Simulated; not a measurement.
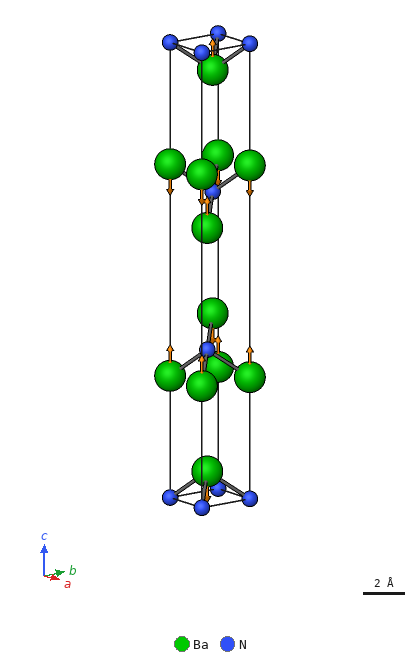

One vibrational mode of crystalline Ba$_{2}$N at the zone centre. The orange arrows are the displacements of the atoms (eigenvector over the root of the mass), of arbitrary overall length and sign. Style: ball-and-stick. Shown: the conventional cell (3 times the calculation's cell), slightly off an axis. Lengths and directions refer to the drawn axes.

All numbers below come from DFT PBEsol, scalar-relativistic, plane waves, PAW.

The input:
```yaml
crystal:
  lattice:
    - [1.9610080508, 1.132188526, 7.4862522956]
    - [-1.9610080508, 1.132188526, 7.4862522956]
    - [0.0, -2.264377052, 7.4862522956]
  atoms:
    - { symbol: Ba, position: [0.2674872233, 0.2674872233, 0.2674872233] }
    - { symbol: Ba, position: [0.7325127767, 0.7325127767, 0.7325127767] }
    - { symbol: "N", position: [0.0, 0.0, 0.0] }
basis:
  ecutwfc: 420
kpoints:
  mp_grid: { grid: [12, 12, 12] }
hamiltonian:
  xc: pbesol
scf:
  occupations: { method: fermi_dirac, width: 0.15 }
output:
  eigenvalues: true
phonons:
  method: dfpt
  eigenvectors: true
```

Launched with:
```bash
dft run input.yaml --threads 1 --pin off --max-ram 4096MiB --backend cpu --events-out ev --progress --plain --runs-dir out
```

The frequencies depend somewhat on the k-mesh and the smearing.

**Give the symmetry, activity and frequency of this mode.**

This is the A₁g mode at 136 cm⁻¹, optical level 2 of 4, counted from below, Raman-active by symmetry. The N atoms stay at rest; all motion is along c; atoms of one kind move against one another, with no net shift of their sublattice.

Timing: the PBEsol phonon run behind this took 7.8 min (wall time) on one thread of Intel Xeon 6975P-C (Granite Rapids), with a peak memory of 2.9 GiB. The host was shared with other jobs. The program was a development build.
